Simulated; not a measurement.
Read the following structure.

```
Nb N
1.0
     3.10349    0.00000    0.00000
     0.00000    3.10349    0.00000
     0.00000    0.00000    4.60845
Nb N
2 2
Direct
  0.50000 0.50000 0.00000
  0.00000 0.00000 0.50000
  0.00000 0.00000 0.00000
  0.50000 0.50000 0.50000
```

**Work out the structure from the coordinates.**

The formula is NbN. Its lattice is body-centred tetragonal, its space group I4/mmm (No. 139). One cell contains 2 Nb, 2 N, 4 atoms in all. Each Nb has six N in an octahedral arrangement at 2.19 to 2.30 Å. Each N atom is coordinated by six Nb in an octahedral arrangement at 2.19 to 2.30 Å. Some metal-metal contacts may not be counted. The bonds build a three-dimensional framework.

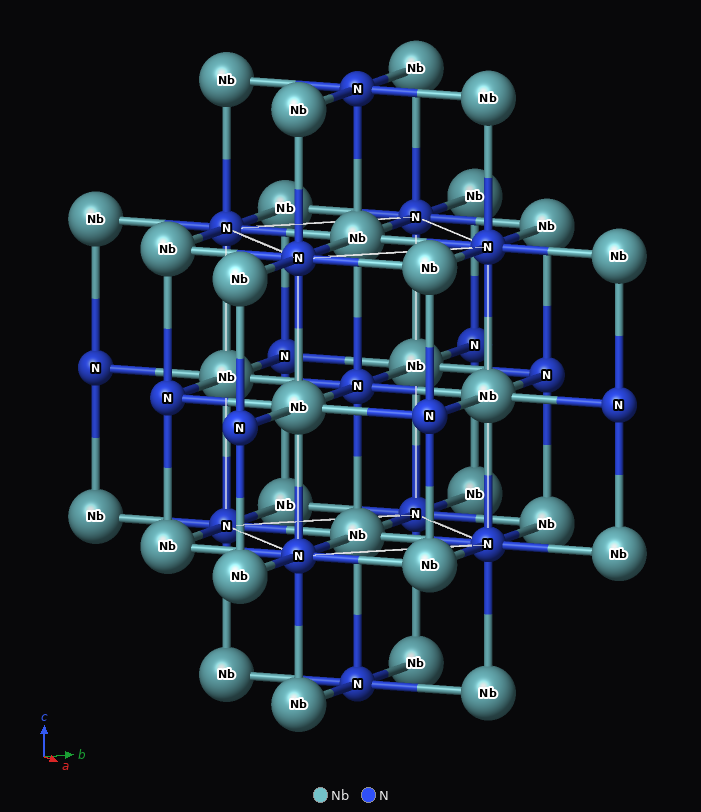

The image is a ball-and-stick drawing of a crystal, viewed slightly off an axis. The wireframe shows the conventional unit cell. Bonded atoms from the next cells complete the picture.

The initial geometry was a structure as deposited in the Crystallography Open Database. The cell was then strained or its atoms displaced on purpose. An electronic-structure calculation with the program was run on it.

At this level of theory the cell isn't at rest (stretched, at -6 GPa), so its distances can differ from those at equilibrium, the more so the softer the solid.

The PBE single point behind this (2 atoms in its input) took 14 s on one thread (processor not recorded). The program was a development build.
